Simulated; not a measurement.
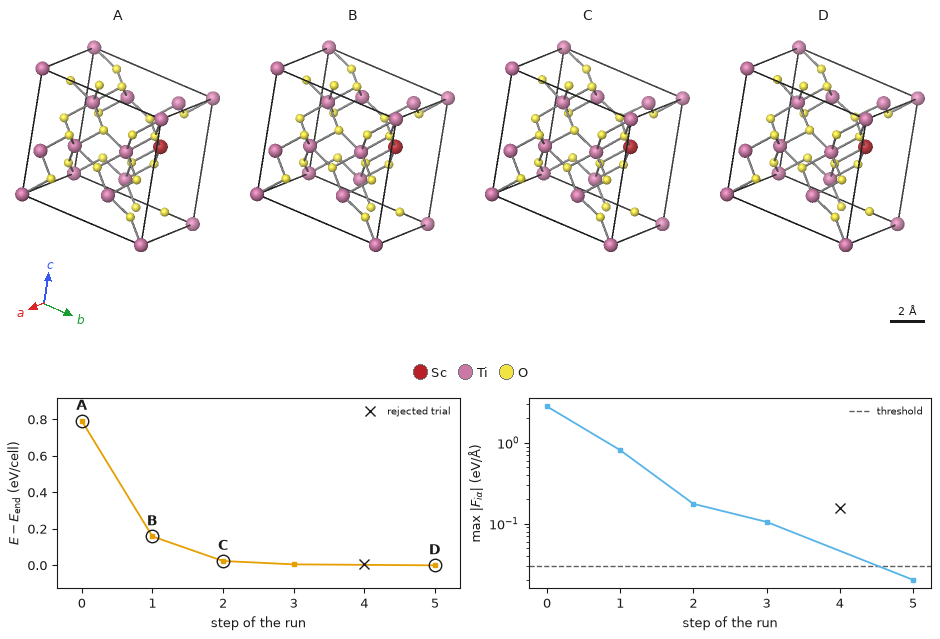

Frames of a relaxation of a defect cell of composition ScTi$_{9}$O$_{20}$, marked on the history of the run. The picture is a ball-and-stick view of the cell of the calculation, seen slightly off an axis.

Level of theory: DFT PBEsol, scalar-relativistic, plane waves, PAW. (plane-wave cutoff 420 eV; k-point mesh 2 × 2 × 2; occupations gaussian; smearing width 0.02 eV; mesh shifted by (0.5, 0.5, 0.5); collinear spin; atoms relaxed in a fixed cell; force threshold 0.03 eV/Å; at most 40 steps)

> What happens along the run?

The energy falls by 0.792 eV per cell of the calculation in 4 accepted moves (5 points after the start). Largest force component: 2.8 eV/Å at the start, 0.02 eV/Å at the end. The line search rejected the trial step at point 4 of the run, counted from 0. The largest moves, 0.13 Å, are those of O atoms. Largest moves by element: O 0.13 Å, Ti 0.02 Å. Sc stays in place. The cell doesn't change. Among the contacts that change: O–Sc 1.983 → 2.114 Å, O–Sc 1.928 → 2.015 Å, O–Ti 1.983 → 1.926 Å, O–Ti 1.928 → 1.876 Å. Among the angles between lasting bonds that change: Ti–O–Ti 155.6° → 163.4°, O–Ti–O 77.8° → 84.0°, O–Ti–O 155.6° → 161.2°. The run took 57 s on 8 threads of Arm Neoverse V1, on a shared host, peak memory 1.7 GiB. From step 0 to 1: O atoms move most (0.07 Å), energy −0.634 eV per cell of the calculation. From step 1 to 2: O atoms move most (0.04 Å), energy −0.135 eV per cell of the calculation. From step 2 to 5: O atoms move most (0.04 Å), energy −23.9 meV per cell of the calculation.

| step | E − E(0), meV/atom | largest force component, eV/Å | note |
| --- | --- | --- | --- |
| 0 | 0.00 | 2.8203 |  |
| 1 | -21.12 | 0.8131 |  |
| 2 | -25.62 | 0.1765 |  |
| 3 | -26.23 | 0.1056 |  |
| 4 | -26.12 | 0.1565 | rejected |
| 5 | -26.41 | 0.0203 |  |

Limits of the set-up: the k-point mesh may be coarse for a cell with partly filled bands; the periodic images lie only 7.6 Å apart, so the values are limited by the cell's size.
